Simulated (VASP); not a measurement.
## TbO2: 7 runs along one coordinate

System: TbO2 (Fm-3m, 3 atoms in the cell).
Method: Kohn-Sham DFT of a periodic cell, PBEsol, VASP PAW PBE potentials, recommended, spin-polarised (VASP 6.6.1).

The 7 runs differ only in the geometry, by an even scaling of the cell at fixed fractional positions. The structure derives from an entry of the Crystallography Open Database.

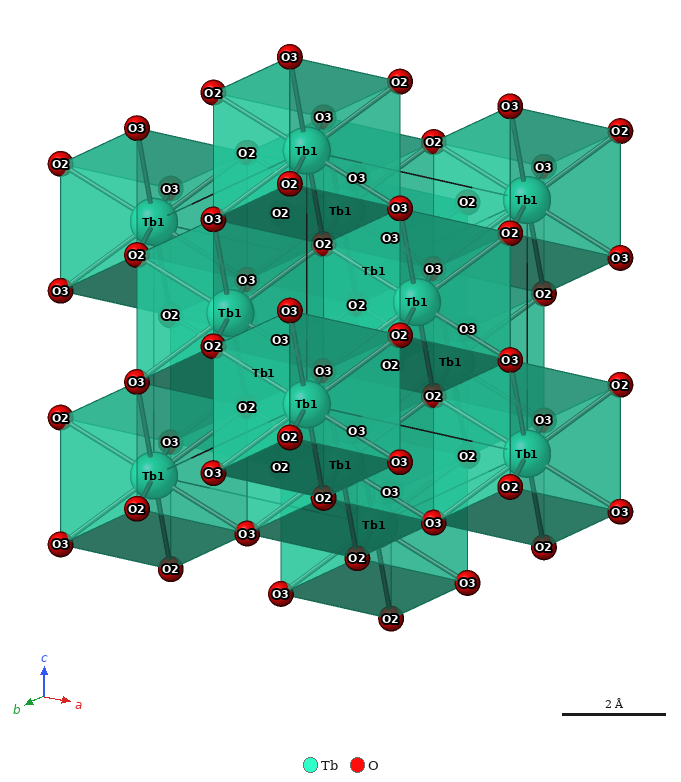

Figure 1. The structure of run 4 (polyhedral view of the cell 4 times as large as that of the calculation, set on its symmetry axes, seen at an oblique angle; polyhedra are completed across the faces of the cell; atoms are numbered from 1 in the order of the input). An atom can appear more than once, as a periodic image.

## INCAR of run 4
```
  ALGO = Normal
  EDIFF = 1E-7
  ENCUT = 520
  GGA = PS
  ISIF = 2
  ISMEAR = -1
  ISPIN = 2
  LASPH = T
  LCHARG = F
  LMAXMIX = 6
  LORBIT = 11
  LREAL = F
  LWAVE = F
  MAGMOM = 6 0 0
  NBANDS = 26
  NELM = 100
  PREC = Accurate
  SIGMA = 0.05
```

## KPOINTS of run 4
```
k-points
0
Gamma
  9 9 9
```

## POSCAR of run 4
```
TbO2
1.0
    0.0000000000      2.6100000000      2.6100000000
    2.6100000000      0.0000000000      2.6100000000
    2.6100000000      2.6100000000      0.0000000000
Tb O
1 2
Direct
    0.0000000000      0.0000000000      0.0000000000
    0.7500000000      0.7500000000      0.7500000000
    0.2500000000      0.2500000000      0.2500000000
```

Command:
```bash
cat potpaw_PBE.64/Tb/POTCAR potpaw_PBE.64/O/POTCAR > POTCAR
mpirun -np 1 vasp_std > vasp.out
```

Run 6 differs from it as follows:
```diff
-    0.0000000000      2.6100000000      2.6100000000
-    2.6100000000      0.0000000000      2.6100000000
-    2.6100000000      2.6100000000      0.0000000000
+    0.0000000000      2.6443460440      2.6443460440
+    2.6443460440      0.0000000000      2.6443460440
+    2.6443460440      2.6443460440      0.0000000000
```

## Results, with one run withheld

```tsv
run	volume per atom (Å³)	free energy per atom, from the lowest run given (meV)	pressure (GPa)	gap on the mesh (eV)
1	11.142	60.72	20.16	0.31
2	11.379	34.68	14.59	0.30
3	11.616	16.37	9.66	0.29
4	11.853	5.07	5.21	0.28
5	12.090	0.00	1.38	0.27
6	12.327	?	?	?
7	12.564	6.10	−5.55	0.25
```

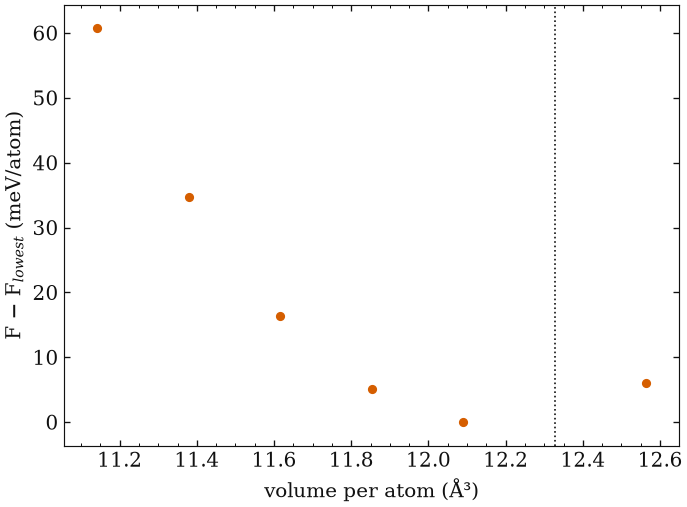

Figure 2. Free energy per atom of the runs given; the dotted line marks run 6.

Fit the runs given and predict run 6.

A cubic polynomial in V^(−2/3) (the Birch–Murnaghan form), fitted to the 6 runs given, misses them by at most 0.01 meV per atom. With x = V^(−2/3) − 0.19339 Å⁻², it reads F = 8.7957 + 4089 x + 4.5617e+05 x² + 6.5733e+05 x³ (meV per atom). At run 6 it gives 0.53 meV per atom, and the run itself gives 0.53. The slope of the fit gives a pressure −dF/dV of −2.12 GPa there, and the run prints −2.37 GPa. The two needn't agree exactly: the fit is approximate, and the printed stress carries an error of its own. The fit has its minimum at 12.184 Å³ per atom, where V d²F/dV² gives 186 GPa: the bulk modulus at this level, since symmetry fixes the shape and the positions. The gap on the mesh goes, without turning, from 0.31 eV in run 1 to 0.25 eV in run 7; run 6 has 0.26 eV. These are gaps of this functional on this mesh, which can miss the band edges; they aren't the measured gap.

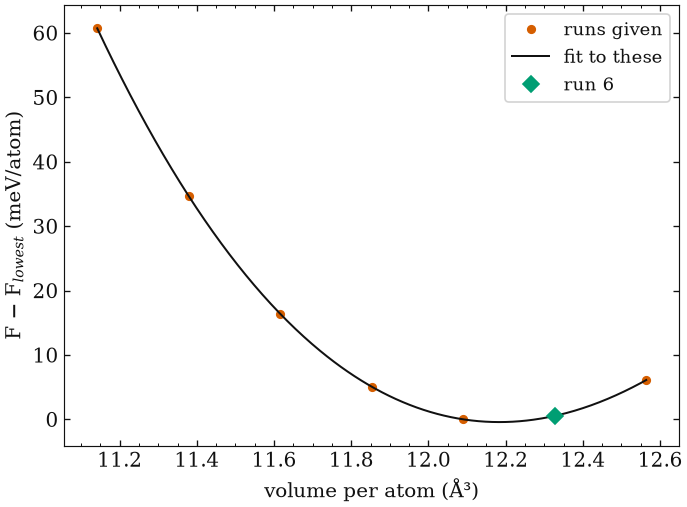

Figure 3. The fit and the withheld run.

## OSZICAR and lines of OUTCAR (run 6)
```
N       E                     dE             d eps       ncg     rms          rms(c)
DAV:   1     0.212238161470E+03    0.21224E+03   -0.12513E+04  5112   0.596E+03
DAV:   2    -0.557535121484E+01   -0.21781E+03   -0.17181E+03  4968   0.521E+02
DAV:   3    -0.337031760093E+02   -0.28128E+02   -0.27410E+02  5292   0.155E+02
DAV:   4    -0.361431416733E+02   -0.24400E+01   -0.24246E+01  6994   0.333E+01
DAV:   5    -0.363400534947E+02   -0.19691E+00   -0.19658E+00  6464   0.956E+00    0.555E+01
DAV:   6    -0.603324807605E+02   -0.23992E+02   -0.22539E+02  4804   0.247E+02    0.458E+02
DAV:   7    -0.403438718272E+02    0.19989E+02   -0.81511E+00  6156   0.533E+01    0.363E+02
DAV:   8    -0.301489031930E+02    0.10195E+02   -0.93276E+00  6366   0.640E+01    0.176E+02
DAV:   9    -0.302776044183E+02   -0.12870E+00   -0.44196E-01  4936   0.427E+00    0.166E+02
DAV:  10    -0.337495762429E+02   -0.34720E+01   -0.15567E+01  4490   0.211E+02    0.846E+01
[... 47 further cycles ...]
DAV:  58    -0.297538672011E+02    0.36856E-04   -0.12267E-05  5378   0.180E-01    0.245E-01
DAV:  59    -0.297538502712E+02    0.16930E-04   -0.53911E-06  5986   0.105E-01    0.155E-01
DAV:  60    -0.297538354691E+02    0.14802E-04   -0.48369E-06  5342   0.105E-01    0.127E-01
DAV:  61    -0.297538280704E+02    0.73987E-05   -0.34634E-06  7048   0.529E-02    0.115E-01
DAV:  62    -0.297538162306E+02    0.11840E-04   -0.80773E-06  4428   0.135E-01    0.611E-02
DAV:  63    -0.297538148539E+02    0.13767E-05   -0.15581E-06  6558   0.249E-02    0.713E-02
DAV:  64    -0.297538141341E+02    0.71982E-06   -0.14756E-07  2020   0.151E-02    0.403E-02
DAV:  65    -0.297538121238E+02    0.20102E-05   -0.15237E-06  4392   0.572E-02    0.221E-02
DAV:  66    -0.297538113794E+02    0.74443E-06   -0.14744E-06  5478   0.504E-02    0.233E-02
DAV:  67    -0.297538113880E+02   -0.85538E-08   -0.26715E-07  2512   0.189E-02
   1 F= -.29753811E+02 E0= -.29752448E+02  d E =-.272706E-02  mag=     6.9884
[... from OUTCAR:]
  free energy    TOTEN  =       -29.75381139 eV
  energy without entropy =      -29.75108433  energy(sigma->0) =      -29.75244786
 E-fermi :   2.4246     XC(G=0): -11.8618     alpha+bet :-12.3038
  free  energy   TOTEN  =       -29.7538113880 eV
  energy  without entropy=      -29.7510843250  energy(sigma->0) =      -29.75244786
```

Notes: Semilocal DFT without U tends to delocalise the f electrons of such compounds and to underestimate the gap.

Wall-clock times with 3 atoms in the input: PBEsol single point, 1.8 min; PBEsol equation of state (6 runs), 1.9 to 4.3 min each. They ran on one MPI rank of Intel Xeon 6975P-C (Granite Rapids). The times give a sense of scale, and aren't a controlled comparison. The hosts were shared with other jobs.
